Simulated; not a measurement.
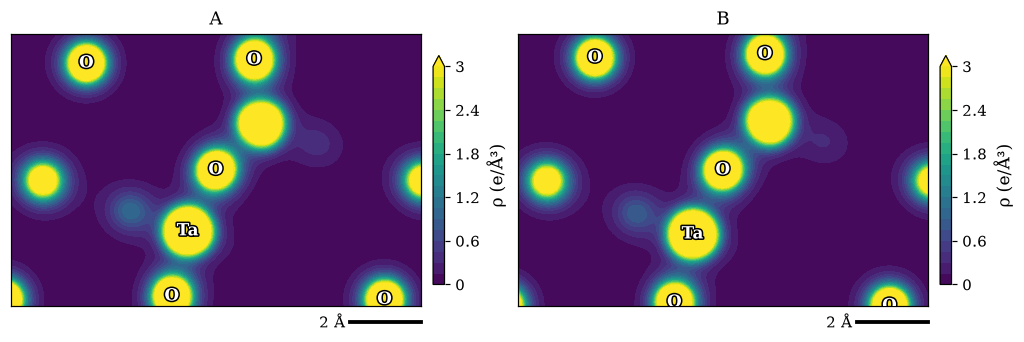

Ta₂O₅. The valence pseudo-density of two cells that differ in size and shape, on the (111) plane of each (indices in the axes of the calculation cell), at one length scale and on one colour scale: B has 19.3 Å³ an atom and A 17.3.

Space group I-42m; a point of a scan over the structure, not its minimum; a cell that goes back to a database of computed crystals (as listed there, or changed since), not necessarily the ambient phase; PAW files of the earlier set (soft_1).

These are results of an electronic-structure code, DFT PBEsol, scalar-relativistic, plane waves, PAW, not measurements.

Core electrons are frozen (PAW), and the valence fields are smoothed inside the atomic spheres.

What changes from the larger cell to the smaller?

Answer. From the larger cell to the smaller, one Ta–O contact goes from 2.01 to 1.91 Å, and the density at its midpoint from 0.81 to 1 e/Å³; the pressure goes from −9 to 10 GPa; the Kohn–Sham gap goes from 2.0 eV to 2.3 eV.

Run times: of two timed runs behind this (PBEsol single point; inputs of 7 atoms), the shorter needed 39 s of wall time and the longer 41 s, on 2 threads of Arm Neoverse N1. The hosts were shared with other jobs. The program was a development build.
